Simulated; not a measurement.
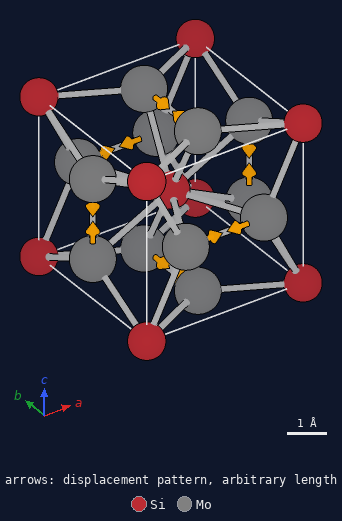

One vibrational mode of a crystal of SiMo$_{3}$ at the zone centre. The orange arrows give the relative displacements of the atoms. The picture is a ball-and-stick view of the cell of the calculation, seen from a free direction.

Computed with DFT PBE, scalar-relativistic, plane waves, PAW. Set-up: plane-wave cutoff 420 eV; k-point mesh 8 × 8 × 8; occupations fermi dirac; smearing width 0.15 eV; no spin polarisation.

The frequencies depend somewhat on the k-mesh and the smearing.

What mode is this, and where does it lie in the spectrum?

This is the A₂g mode at 275 cm⁻¹, optical level 5 of 8, counted from below, silent by symmetry (neither infrared- nor Raman-active). The Si atoms stay at rest; atoms of one kind move against one another, with no net shift of their sublattice; it stretches short Mo–Mo bonds (2.45 Å).

Time and hardware: the PBE phonon run behind this took 13 min of wall time on one thread of Arm Neoverse V1, with a peak memory of 2.1 GiB. The host was shared with other jobs. The program was a development build.
